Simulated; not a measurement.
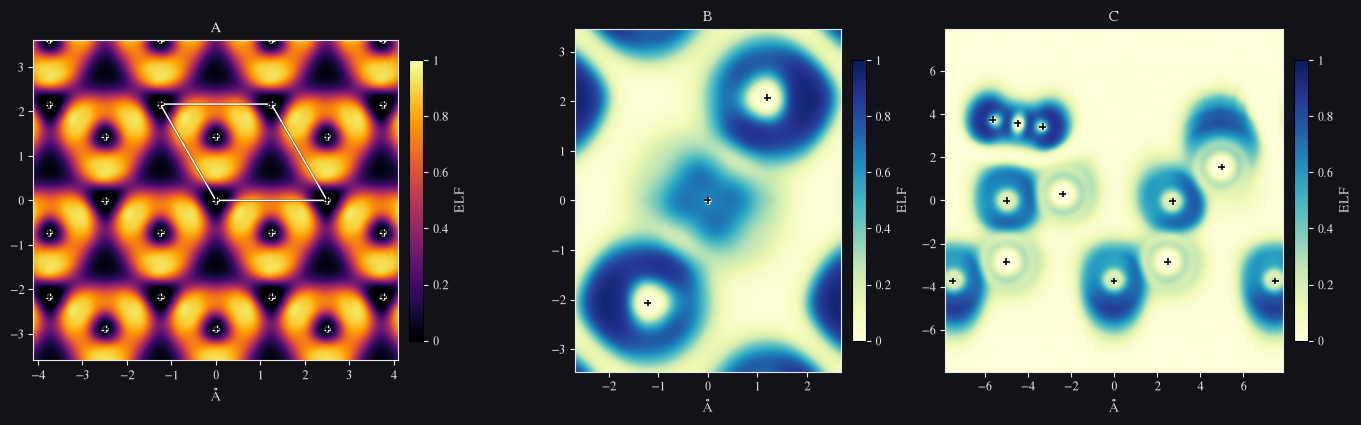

The ELF of 3 systems, each on a plane through atoms (crosses mark nuclei in the plane).

Theory: DFT PBE+D3(BJ), scalar-relativistic, plane waves, PAW.

System 1: BN, the (001) plane of the conventional cell. Space group P6₃/mmc; changed on purpose from its base cell (volume × 0.94, shape and atoms relaxed); computed pressure about 2 GPa in this cell.

```xyz
4
Lattice="2.5012 0.0000 0.0000 -1.2506 2.1661 0.0000 0.0000 0.0000 6.2435" Properties=species:S:1:pos:R:3 pbc="T T T"
B     0.0000    1.4441    1.5609
B     1.2506    0.7220    4.6826
N     0.0000    1.4441    4.6826
N     1.2506    0.7220    1.5609
```

System 2: In$_{8}$As$_{8}$CO$_{2}$ (slab), the (110) plane of the calculation cell, a cut from vacuum to vacuum. 

```xyz
19
Lattice="8.6439 0.0000 0.0000 -4.3219 7.4858 0.0000 0.0000 0.0000 24.8861" Properties=species:S:1:pos:R:3 pbc="T T T"
As    4.3219    0.0000    8.0001
As    2.1610    3.7429    8.0001
As    0.0000    0.0000    8.0001
As   -2.1610    3.7429    8.0001
In   -2.1609    6.2381    8.8823
In    0.0000    2.4952    8.8823
In    2.1610    6.2381    8.8823
In    4.3220    2.4952    8.8823
As    2.3617    6.1223   11.6915
As    4.3286    2.7300   11.6845
As   -2.3609    6.1150   11.6845
As    0.0089    2.4902   11.7193
In    0.0003    5.0943   12.0374
In    2.2684    1.1856   12.0294
In    4.3266    4.9879   13.2819
In    6.3932    1.1955   12.0374
O     1.4640    1.6500   15.1556
C     0.4560    2.2320   15.3012
O    -0.5467    2.8109   15.4684
```

System 3: PtS$_{2}$, the (110) plane of the conventional cell. Space group P-3m1.

**Which map belongs to which system?**

Panel A is system 1, BN: the plane holds B and N. B–N (1.44 Å): the ELF peaks at about 0.95 between the atoms: a shared but strongly polarised pair. Panel B is system 3, PtS$_{2}$: the plane holds Pt and S. Pt–S (2.39 Å): the ELF peaks at about 0.90 in the valence shell of S, 0.8 Å from its nucleus, and is about 0.45 at the midpoint. Panel C is system 2, In$_{8}$As$_{8}$CO$_{2}$: the plane holds As, In, O and C. C–O (1.17 Å): the ELF peaks at about 0.80 between the atoms.

Wall-clock times: PBE+D3(BJ) fixed-volume relaxation (4 atoms), 17 s on one thread of Arm Neoverse N1; PBE+D3(BJ) single point (3 atoms), 30 s on one thread of Intel Xeon 6975P-C (Granite Rapids); PBE+D3(BJ) relaxation (19 atoms), 31 min on 4 threads of Arm Neoverse V1. Launch command of the longest: `dft run input.yaml --threads 4 --pin off --max-ram 10240MiB --backend cpu --events-out ev --progress --plain --runs-dir out`. Each time covers all that its run computed. The hosts were shared, and the program was a development build.
